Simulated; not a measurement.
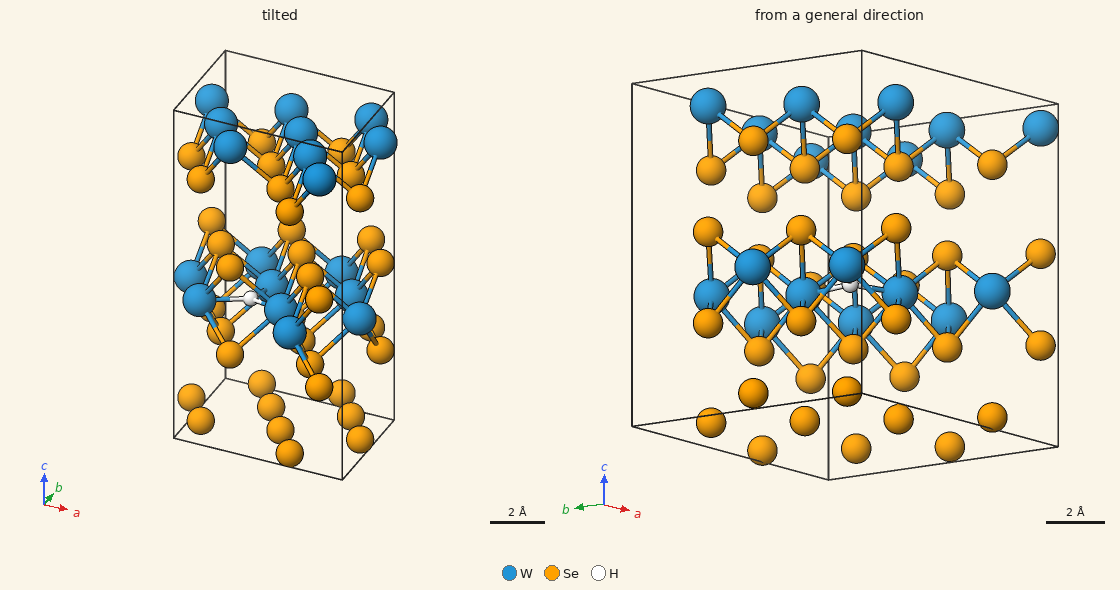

The crystal in a ball-and-stick representation, seen slightly off an axis and from a general direction. Lines trace the edges of the supercell. The host is WSe₂, in a cell of 42 sites, and the cell is neutral.

Question: Spot the defect.

Answer: An interstitial hydrogen atom. It is bonded to three W in a trigonal planar arrangement at about 1.9 Å. Some metal-metal contacts may not be counted.

The calculation used DFT PBE+D3(BJ), scalar-relativistic, plane waves, PAW, with a cutoff energy of 420 eV, k-point mesh 2×2×2, Gaussian smearing of 0.01 eV, collinear spins.

Question: Is there a net spin in the supercell?

Answer: Yes, a net moment of 0.5 μB per cell in this solution, though bands are partly filled on the k-mesh, so it needn't be a moment of the defect.

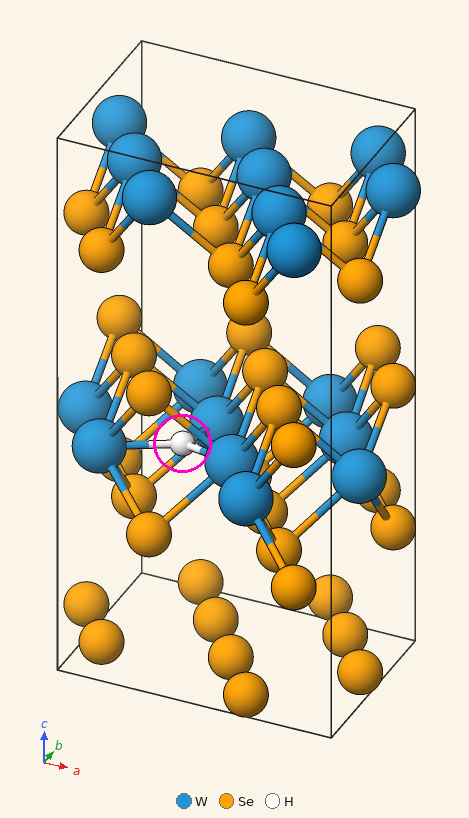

The same cell with a ring at the defect's site.

The atoms were relaxed in the host's cell with the program, DFT PBE+D3(BJ), scalar-relativistic, plane waves, PAW.

Timing: the PBE+D3(BJ) relaxation behind this (43 atoms in its input) took 5.8 min on 4 threads of Intel Xeon 6975P-C (Granite Rapids), with a peak memory of 6 GiB. Command: `dft run input.yaml --threads 4 --pin off --max-ram 10240MiB --backend cpu --events-out ev --progress --plain --runs-dir out`. The machine was shared, and the program was a development build.
